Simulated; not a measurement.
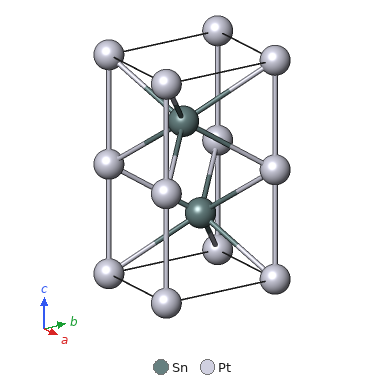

System: SnPt, space group P6_3/mmc (No. 194). The picture shows the conventional cell.

The given structure:
```cif
data_structure
_symmetry_space_group_name_H-M 'P 1'
_symmetry_Int_Tables_number 1
_cell_length_a 4.1241
_cell_length_b 4.1241
_cell_length_c 5.4392
_cell_angle_alpha 90.000
_cell_angle_beta 90.000
_cell_angle_gamma 119.999
_cell_volume 80.12
loop_
_atom_site_label
_atom_site_type_symbol
_atom_site_fract_x
_atom_site_fract_y
_atom_site_fract_z
_atom_site_occupancy
Sn1 Sn 0.33333 0.66667 0.25000 1
Sn2 Sn 0.66667 0.33333 0.75000 1
Pt1 Pt 0.00000 0.00000 0.00000 1
Pt2 Pt 0.00000 0.00000 0.50000 1
```

Calculation: elements put in turn on all sites of one element of the given relaxed cell, each crystal relaxed again keeping its symmetry; energy over elements is per atom, over the elements' standard states; plane waves with PAW datasets, Γ-centred k mesh; energies extrapolated to zero smearing. Level: PBEsol, no spin-orbit coupling.

wave cutoff 420 eV.

Crystals with magnetic elements were run with spin.

What does the calculation give for the formation energies of the crystals made by putting other elements on the sites of Sn? The cases: Pb; Ni; Ge.

The lowest is Ge, at −0.4586 eV/atom; the next, Pb, is 0.2513 eV/atom higher. In rising order: Ge (−0.4586), Pb (−0.2073), Ni (0.4287), in eV/atom. The volume per atom, in Å³, is 21.9 for Pb, 14.9 for Ni and 16.9 for Ge.

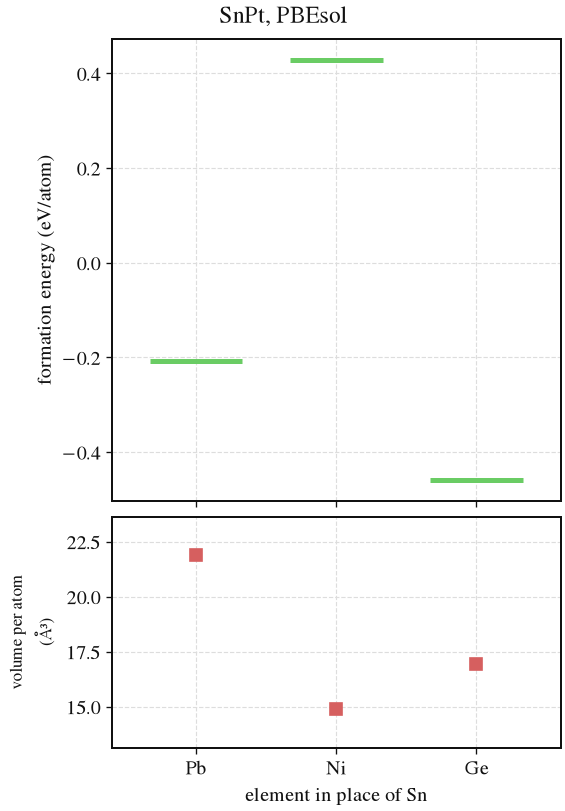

Note: starting moments lost.

Run times: 4 timed runs behind this (PBEsol cell relaxation; inputs of 4 atoms) took 65 s to 3.9 min of wall time each, on one thread of Arm Neoverse V1 or Arm Neoverse V2. Launch command: `dft run input.yaml --threads 1 --pin off --max-ram 2560MiB --backend cpu --events-out ev --progress --plain --runs-dir out`. The hosts were shared, and the program was a development build.
